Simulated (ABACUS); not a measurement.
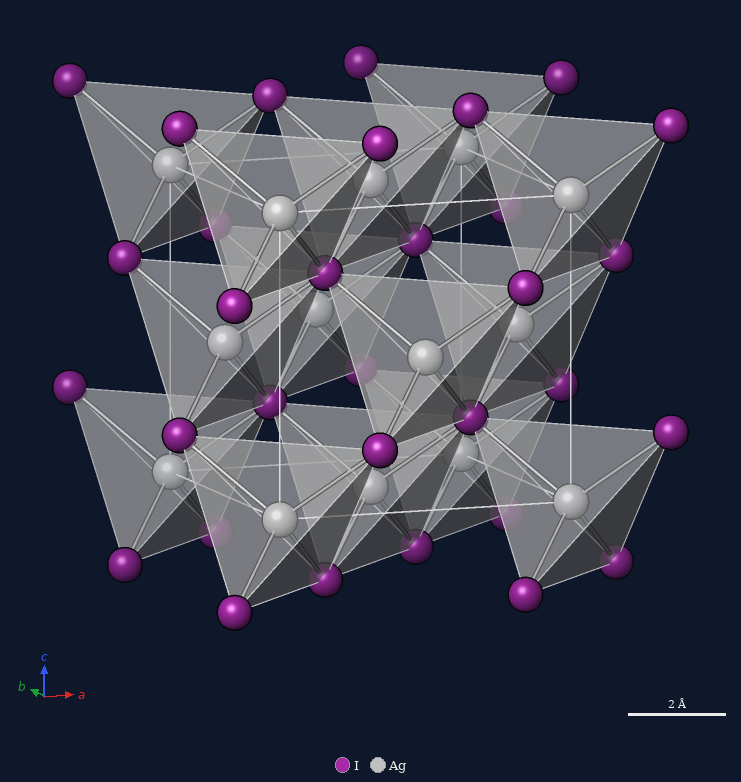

**Figure 1.** The structure as given in the input (polyhedral view of the cell 4 times as large as that of the calculation, set on its symmetry axes, seen slightly off an axis; polyhedra are completed across the faces of the cell).

# Band-structure run of AgI (part 1 of 2)

AgI (F-43m, 2 atoms in the cell), computed with Kohn-Sham DFT of a periodic cell, HCTH407, SPMS ONCV 1.0 PBE, no spin polarisation (ABACUS 3.10.1).

The structure derives from an entry of the Crystallography Open Database. It belongs to a series of runs on one base structure; here: bands on the converged density.

**The input**
```
INPUT_PARAMETERS
suffix              AgI
calculation         nscf
basis_type          pw
pseudo_dir          ./
symmetry            -1
dft_functional      GGA_XC_HCTH_407
ecutwfc             82.0
pseudo_rcut         10
nspin               1
nbands              23
ks_solver           dav
smearing_method     fd
smearing_sigma      0.00367493
scf_thr             1e-08
scf_nmax            100
mixing_type         broyden
mixing_beta         0.7
init_chg            file
pw_diag_thr         1e-07
out_band            1
kpar                4
```

**File STRU**
```
ATOMIC_SPECIES
I 126.9045 53_I_7_2.3_2.5_pbe_n_v1.0.upf
Ag 107.8682 47_Ag_19_1.9_2.5_pbe_n_v1.0.upf

LATTICE_CONSTANT
1.8897261246

LATTICE_VECTORS
4.5771021900 0.0000000000 0.0000000000
2.2885510950 3.9638867723 0.0000000000
2.2885510950 1.3212955908 3.7371882887

ATOMIC_POSITIONS
Direct

I
0.0
1
0.7500000000 0.7500000000 0.7500000000 1 1 1

Ag
0.0
1
0.0000000000 0.0000000000 0.0000000000 1 1 1
```

**File KPT**
```
K_POINTS
12
Line
0.00000000 0.00000000 0.00000000 10 // G
0.50000000 0.00000000 0.50000000 10 // X
0.50000000 0.25000000 0.75000000 10 // W
0.37500000 0.37500000 0.75000000 10 // K
0.00000000 0.00000000 0.00000000 10 // G
0.50000000 0.50000000 0.50000000 10 // L
0.62500000 0.25000000 0.62500000 10 // U
0.50000000 0.25000000 0.75000000 10 // W
0.50000000 0.50000000 0.50000000 10 // L
0.37500000 0.37500000 0.75000000 1 // K
0.62500000 0.25000000 0.62500000 10 // U
0.50000000 0.00000000 0.50000000 1 // X
```

Machine: 4 threads of Intel Xeon (Sapphire Rapids), 16 GiB of memory available, shared host.

Launch command:
```bash
OMP_NUM_THREADS=1 mpirun -np 4 abacus > log
```

**Output**
```
ABACUS v3.10.1

               Atomic-orbital Based Ab-initio Computation at UStc

 ------------------------------------------------------------------------------------

 READING GENERAL INFORMATION
                           global_out_dir = OUT.AgI/
                           global_in_card = INPUT
                               pseudo_dir = ./
                              orbital_dir =
                                    DSIZE = 4
                                    GSIZE = 1

 READING UNITCELL INFORMATION
                                    ntype = 2
                  lattice constant (Bohr) = 1.88973
              lattice constant (Angstrom) = 1

 READING ATOM TYPE 1
                               atom label = I
                      L=0, number of zeta = 1
                      L=1, number of zeta = 1
                      L=2, number of zeta = 1
             number of atom for this type = 1

 READING ATOM TYPE 2
                               atom label = Ag
                      L=0, number of zeta = 1
                      L=1, number of zeta = 1
                      L=2, number of zeta = 1
             number of atom for this type = 1

                        TOTAL ATOM NUMBER = 2
DIRECT COORDINATES
    atom                   x                   y                   z     mag                  vx                  vy                  vz
taud_I1            0.7500000000        0.7500000000        0.7500000000  0.0000        0.0000000000        0.0000000000        0.0000000000
taud_Ag1            0.0000000000        0.0000000000        0.0000000000  0.0000        0.0000000000        0.0000000000        0.0000000000

                          Volume (Bohr^3) = 457.566
                             Volume (A^3) = 67.8042

 Lattice vectors: (Cartesian coordinate: in unit of a_0)
              +4.5771                  +0                  +0
             +2.28855            +3.96389                  +0
             +2.28855             +1.3213            +3.73719
 Reciprocal vectors: (Cartesian coordinate: in unit of 2 pi/a_0)
            +0.218479           -0.126139          -0.0891936
                   -0           +0.252278          -0.0891936
                   +0                  -0           +0.267581
 The esolver type has been set to : ksdft_pw

                PAO radial cut off (Bohr) = 10

 Read in pseudopotential file is 53_I_7_2.3_2.5_pbe_n_v1.0.upf
                     pseudopotential type = NC
          exchange-correlation functional = PBE
                 nonlocal core correction = 1
                        valence electrons = 7
                                     lmax = 2
                           number of zeta = 2
                     number of projectors = 6
                           L of projector = 0
                           L of projector = 0
                           L of projector = 1
                           L of projector = 1
                           L of projector = 2
                           L of projector = 2
 XC functional updated to : GGA_XC_HCTH_407
          exchange-correlation functional = GGA_XC_HCTH_407
                PAO radial cut off (Bohr) = 10

 Read in pseudopotential file is 47_Ag_19_1.9_2.5_pbe_n_v1.0.upf
                     pseudopotential type = NC
          exchange-correlation functional = PBE
                 nonlocal core correction = 1
                        valence electrons = 19
                                     lmax = 2
                           number of zeta = 4
                     number of projectors = 6
                           L of projector = 0
                           L of projector = 0
                           L of projector = 1
                           L of projector = 1
                           L of projector = 2
                           L of projector = 2
 XC functional updated to : GGA_XC_HCTH_407
          exchange-correlation functional = GGA_XC_HCTH_407
     initial pseudo atomic orbital number = 14

 SETUP THE ELECTRONS NUMBER
             electron number of element I = 7
       total electron number of element I = 7
            electron number of element Ag = 19
      total electron number of element Ag = 19
            AUTOSET number of electrons:  = 26
                           occupied bands = 13
                                   NBANDS = 23
                                   NLOCAL = 18

%%%%%%%%%%%%%%%%%%%%%%%%%%%%%%%%%%%%%%%%%%%%%%%%%%%%%%%%%%%%%%%%%%%%%%%%%%%%%%%%%%%%%%%%%%%%%%%%%%%%%%%%%%
 Warning: the number of valence electrons in pseudopotential > 11 for Ag: [Kr] 4d10 5s1
 Pseudopotentials with additional electrons can yield (more) accurate outcomes, but may be less efficient.
 If you're confident that your chosen pseudopotential is appropriate, you can safely ignore this warning.
%%%%%%%%%%%%%%%%%%%%%%%%%%%%%%%%%%%%%%%%%%%%%%%%%%%%%%%%%%%%%%%%%%%%%%%%%%%%%%%%%%%%%%%%%%%%%%%%%%%%%%%%%%

 SETUP THE PLANE WAVE BASIS
 energy cutoff for charge/potential (unit:Ry) = 328
            fft grid for charge/potential = [ 50, 50, 50 ]
                        fft grid division = [ 1, 1, 1 ]
        big fft grid for charge/potential = [ 50, 50, 50 ]
                                     nbxx = 125000
                                     nrxx = 125000

 SETUP PLANE WAVES FOR CHARGE/POTENTIAL
                    number of plane waves = 45863
                         number of sticks = 1675

 PARALLEL PW FOR CHARGE/POTENTIAL
     PROC   COLUMNS(POT)             PW
        1           1675          45863
 --------------- sum -------------------
        1           1675          45863
                            number of |g| = 418
                                  max |g| = 29.6661
                                  min |g| = 0

----------- Double Check Mixing Parameters Begin ------------
mixing_type: broyden
mixing_beta: 0.7
mixing_gg0: 1
mixing_gg0_min: 0.1
mixing_ndim: 8
----------- Double Check Mixing Parameters End ------------

 SETUP K-POINTS
                                    nspin = 1
                                   nkstot = 102
K-POINTS DIRECT COORDINATES
 KPOINTS    DIRECT_X    DIRECT_Y    DIRECT_Z  WEIGHT
       1  0.00000000  0.00000000  0.00000000  1.0000
       2  0.05000000  0.00000000  0.05000000  1.0000
       3  0.10000000  0.00000000  0.10000000  1.0000
       4  0.15000000  0.00000000  0.15000000  1.0000
       5  0.20000000  0.00000000  0.20000000  1.0000
       6  0.25000000  0.00000000  0.25000000  1.0000
       7  0.30000000  0.00000000  0.30000000  1.0000
       8  0.35000000  0.00000000  0.35000000  1.0000
       9  0.40000000  0.00000000  0.40000000  1.0000
      10  0.45000000  0.00000000  0.45000000  1.0000
      11  0.50000000  0.00000000  0.50000000  1.0000
      12  0.50000000  0.02500000  0.52500000  1.0000
      13  0.50000000  0.05000000  0.55000000  1.0000
      14  0.50000000  0.07500000  0.57500000  1.0000
      15  0.50000000  0.10000000  0.60000000  1.0000
      16  0.50000000  0.12500000  0.62500000  1.0000
      17  0.50000000  0.15000000  0.65000000  1.0000
      18  0.50000000  0.17500000  0.67500000  1.0000
      19  0.50000000  0.20000000  0.70000000  1.0000
      20  0.50000000  0.22500000  0.72500000  1.0000
      21  0.50000000  0.25000000  0.75000000  1.0000
      22  0.48750000  0.26250000  0.75000000  1.0000
      23  0.47500000  0.27500000  0.75000000  1.0000
      24  0.46250000  0.28750000  0.75000000  1.0000
      25  0.45000000  0.30000000  0.75000000  1.0000
      26  0.43750000  0.31250000  0.75000000  1.0000
      27  0.42500000  0.32500000  0.75000000  1.0000
      28  0.41250000  0.33750000  0.75000000  1.0000
      29  0.40000000  0.35000000  0.75000000  1.0000
      30  0.38750000  0.36250000  0.75000000  1.0000
[... 72 further k points ...]

           k-point number in this process = 26
       minimum distributed K point number = 25

[... K-POINTS CARTESIAN COORDINATES: 26 rows ...]

[... K-POINTS DIRECT COORDINATES: 26 rows ...]

 SETUP PLANE WAVES FOR WAVE FUNCTIONS
     energy cutoff for wavefunc (unit:Ry) = 82
              fft grid for wave functions = [ 50, 50, 50 ]
                    number of plane waves = 6855
                         number of sticks = 475

 PARALLEL PW FOR WAVE FUNCTIONS
     PROC   COLUMNS(POT)             PW
        1            475           6855
 --------------- sum -------------------
        1            475           6855

 SETUP NONLOCAL PSEUDOPOTENTIALS IN PLANE WAVE BASIS
 I non-local projectors:
 projector 1 L=0
 projector 2 L=0
 projector 3 L=1
 projector 4 L=1
 projector 5 L=2
 projector 6 L=2
 Ag non-local projectors:
 projector 1 L=0
 projector 2 L=0
 projector 3 L=1
 projector 4 L=1
 projector 5 L=2
 projector 6 L=2
      TOTAL NUMBER OF NONLOCAL PROJECTORS = 36

 Init Non-Local PseudoPotential table :
 Init Non-Local-Pseudopotential done.

                                     npwx = 5781

 Make real space PAO into reciprocal space.
       max mesh points in Pseudopotential = 1001
     dq(describe PAO in reciprocal space) = 0.01
                                    max q = 1091

 number of pseudo atomic orbitals for I is 2
WARNING: norm of atomic wavefunction # 2 of atomic type I is 0.999992, renormalized

 number of pseudo atomic orbitals for Ag is 4
WARNING: norm of atomic wavefunction # 4 of atomic type Ag is 0.999773, renormalized

 -------------------------------------------
 NONSELF-CONSISTENT
```
